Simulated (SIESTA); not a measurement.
**Energy of ZrO2 along an even scaling of the cell**

System: ZrO2 (P-1, 9 atoms in the cell).
Method: Kohn-Sham DFT of a periodic cell, LDA, PseudoDojo 0.4 standard, converted to PSML, no spin polarisation (SIESTA 5.4.2).

The 7 runs differ only in the geometry, by an even scaling of the cell at fixed fractional positions. The structure derives from a Materials Project entry.

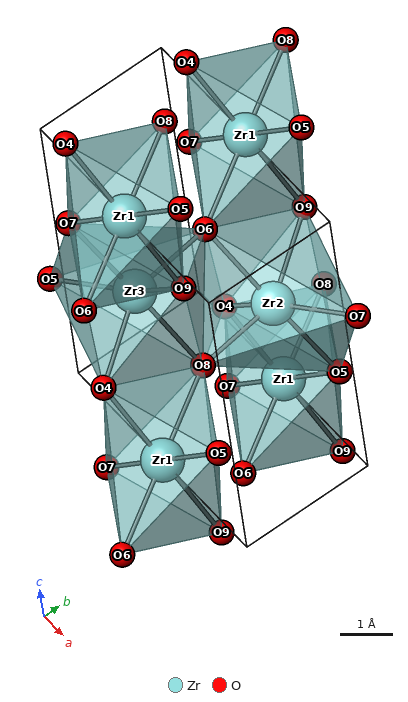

Figure 1. The structure of run 4 (polyhedral view of the cell of the calculation, seen slightly off an axis; polyhedra are completed across the faces of the cell; atoms are numbered from 1 in the order of the input). An atom can appear more than once, as a periodic image.

**Input of run 4**
```
SystemName                      ZrO2
SystemLabel                     ZrO2
NumberOfSpecies                 2
NumberOfAtoms                   9
%block ChemicalSpeciesLabel
  1  40 Zr
  2   8 O
%endblock ChemicalSpeciesLabel

LatticeConstant                 1.0 Ang
%block LatticeVectors
     5.4206002078     0.0000000000     0.0000000000
    -1.9380668938     5.0684057274     0.0000000000
    -1.7099167322    -2.4858155556     4.8865885436
%endblock LatticeVectors
AtomicCoordinatesFormat         Fractional
%block AtomicCoordinatesAndAtomicSpecies
     0.5000000000     0.0000000000     0.0000000000  1  Zr
     0.6825390900     0.8171148100     0.4996640800  1  Zr
     0.3174609100     0.1828851900     0.5003359200  1  Zr
     0.3264416600     0.8266123100     0.2304471500  2  O
     0.8739744400     0.0316541100     0.2855448000  2  O
     0.4645998700     0.6253270700     0.7121068200  2  O
     0.1260255600     0.9683458900     0.7144552000  2  O
     0.5354001300     0.3746729300     0.2878931800  2  O
     0.6735583400     0.1733876900     0.7695528500  2  O
%endblock AtomicCoordinatesAndAtomicSpecies

%block kgrid.MonkhorstPack
    4   0   0  0.0
    0   4   0  0.0
    0   0   4  0.0
%endblock kgrid.MonkhorstPack
XC.Functional                   LDA
XC.Authors                      PW92
PAO.BasisSize                   DZP
PAO.EnergyShift                 0.003 Ry
Mesh.Cutoff                     800 Ry
OccupationFunction              FD
ElectronicTemperature           0.05 eV
MaxSCFIterations                120
SCF.MustConverge                false
SCF.Mixer.Method                Pulay
SCF.Mixer.Weight                0.25
SCF.Mixer.History               8
SCF.DM.Tolerance                5.0e-05
SCF.H.Tolerance                 1.0e-03 eV
WriteForces                     true
Charge.Mulliken                 end
%block PAO.Basis
  Zr 5
  n=4 0 2
    3.504 0.000
  n=5 0 2
    8.951 0.000
  n=4 1 2
    4.065 0.000
  n=5 1 1
    8.951
  n=4 2 2
    7.326 0.000
%endblock PAO.Basis
```

Command:
```bash
siesta ZrO2.fdf > ZrO2.out 2>&1
```

Lattice vectors (Å) and fractional positions of run 4:
```
   5.420600    0.000000    0.000000
  -1.938067    5.068406    0.000000
  -1.709917   -2.485816    4.886589
Zr  0.500000  0.000000  0.000000
Zr  0.682539  0.817115  0.499664
Zr  0.317461  0.182885  0.500336
O   0.326442  0.826612  0.230447
O   0.873974  0.031654  0.285545
O   0.464600  0.625327  0.712107
O   0.126026  0.968346  0.714455
O   0.535400  0.374673  0.287893
O   0.673558  0.173388  0.769553
```

Run 5 differs from it as follows:
```diff
-     5.4206002078     0.0000000000     0.0000000000
-    -1.9380668938     5.0684057274     0.0000000000
-    -1.7099167322    -2.4858155556     4.8865885436
+     5.4564992686     0.0000000000     0.0000000000
+    -1.9509021479     5.1019723065     0.0000000000
+    -1.7212410141    -2.5022783900     4.9189510003
```

**Results, with one run withheld**

| run | volume per atom (Å³) | free energy per atom, from the lowest run given (meV) | pressure (GPa) | gap on the mesh (eV) |
| --- | --- | --- | --- | --- |
| 1 | 14.022 | 29.44 | 12.07 | 3.97 |
| 2 | 14.320 | 11.49 | 7.31 | 3.90 |
| 3 | 14.619 | 1.95 | 3.02 | 3.83 |
| 4 | 14.917 | 0.00 | −0.85 | 3.76 |
| 5 | 15.215 | ? | ? | ? |
| 6 | 15.514 | 15.99 | −7.49 | 3.63 |
| 7 | 15.812 | 32.61 | −10.31 | 3.56 |

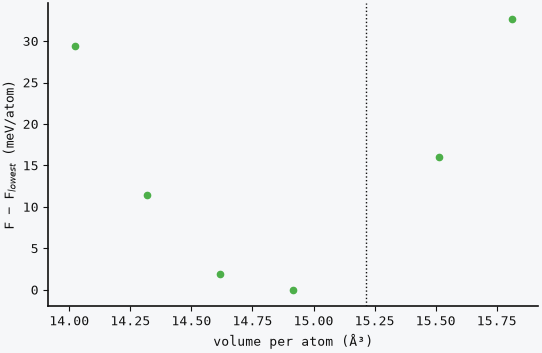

Figure 2. Free energy per atom of the runs given; the dotted line marks run 5.

Fit the runs given and predict run 5.

A cubic polynomial in V^(−2/3) (the Birch–Murnaghan form), fitted to the 6 runs given, misses them by at most 0.01 meV per atom. With x = V^(−2/3) − 0.16556 Å⁻², it reads F = −0.17969 + 38.379 x + 7.1206e+05 x² + 3.3545e+05 x³ (meV per atom). At run 5 it gives 4.89 meV per atom, and the run itself gives 4.91. The slope of the fit gives a pressure −dF/dV of −4.34 GPa there, and the run prints −4.35 GPa. The fit has its minimum at 14.848 Å³ per atom, where V d²F/dV² gives 187 GPa. Cell shape and fractional positions are held, so this is the stiffness under even scaling; the relaxed bulk modulus wasn't computed. The gap on the mesh goes, without turning, from 3.97 eV in run 1 to 3.56 eV in run 7; run 5 has 3.69 eV. These are gaps of this functional on this mesh, which can miss the band edges; they aren't the measured gap.

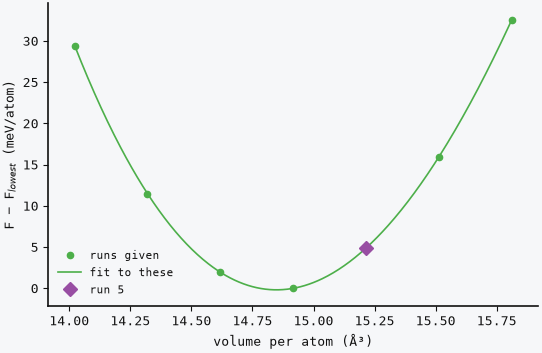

Figure 3. The fit and the withheld run.

**Some lines of the output (run 5)**
```
[...]
outcell: Cell volume (Ang**3)        :    136.9382
stepf: Fermi-Dirac step function
siesta: Etot    =     -6823.927131
siesta: FreeEng =     -6823.927131
        iscf     Eharris(eV)        E_KS(eV)     FreeEng(eV)     dDmax    Ef(eV) dHmax(eV)
siesta: E_KS(eV) =            -6846.8052
siesta: E_KS - E_eggbox =     -6846.8052
siesta: Etot    =     -6846.805183
siesta: FreeEng =     -6846.805183
siesta:         Fermi =      -6.817635
siesta: Cell volume =        136.938225 Ang**3
    Orbital volume contribution        =           7.083153 eV
```

Notes: Points of doubt noted for this run: mulliken charges of long orbitals. With a small basis of atomic orbitals these values can differ much from converged plane-wave results.

Time and hardware: 7 timed runs behind this (LDA single point; inputs of 9 atoms) took 5.6 to 9.1 min of wall time each (median 7.2 min), on one thread of Intel Xeon at 2.5 GHz (Skylake/Cascade Lake). The hosts were shared with other jobs.
